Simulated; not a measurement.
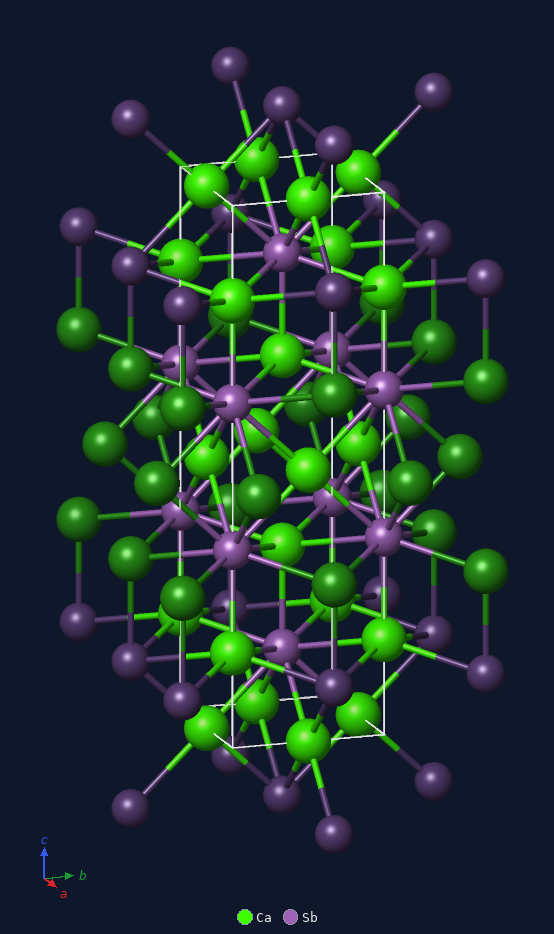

A ball-and-stick rendering, viewed slightly off an axis. The frame is the conventional unit cell; atoms at its boundary are shown with their periodic copies. The bonded neighbours beyond the faces are included, in fainter colours.

Ca2Sb, space group I4/mmm (No. 139), a = 4.777 Å, b = 4.777 Å, c = 16.743 Å, α = 90.00°, β = 90.00°, γ = 90.00°. Starting structure: a structure as deposited in the Crystallography Open Database. Earlier steps of the study may have refined or changed the cell and positions. It went into a calculation with the program.

This one geometry was computed with an electronic-structure code (DFT, plane waves, PAW) at three levels of theory: PBEsol, PBE and r2SCAN.

Which level gives the highest pressure at this volume, and what does that say about its equilibrium volume?

Answer. Highest: PBE (0.0 GPa) and r2SCAN (-0.3 GPa), which points to the largest equilibrium volume. Lowest, with the smallest volume: PBEsol (-1.5 GPa). Levels within 0.5 GPa of each other can't be told apart.

How does the band gap change with the level of theory?

Answer. PBEsol: a metal; PBE: a metal; r2SCAN: a gap of 0.11 eV, indirect.

Collect the results in a table.

Answer.
| level | cutoff (eV) | k-mesh of the run's cell | gap (eV) | pressure (GPa) |
| --- | --- | --- | --- | --- |
| PBEsol | 420 | 10×10×10 | metal | -1.5 |
| PBE | 420 | 10×10×10 | metal | 0.0 |
| r2SCAN | 500 | 10×10×10 | 0.11 | -0.3 |

Gaps are taken on the k-mesh, the band path or extra points of each run.

Wall-clock times with 6 atoms in the input: PBEsol single point, 4 min; PBE single point, 4.5 min; r2SCAN single point, 6.8 min. They ran on one thread of Intel Xeon 6975P-C (Granite Rapids). Launch command: `dft run input.yaml --threads 1 --pin off --max-ram 2560MiB --backend cpu --events-out ev --progress --plain --runs-dir out`. This isn't a like-for-like benchmark. The hosts were shared, and the program was a development build.
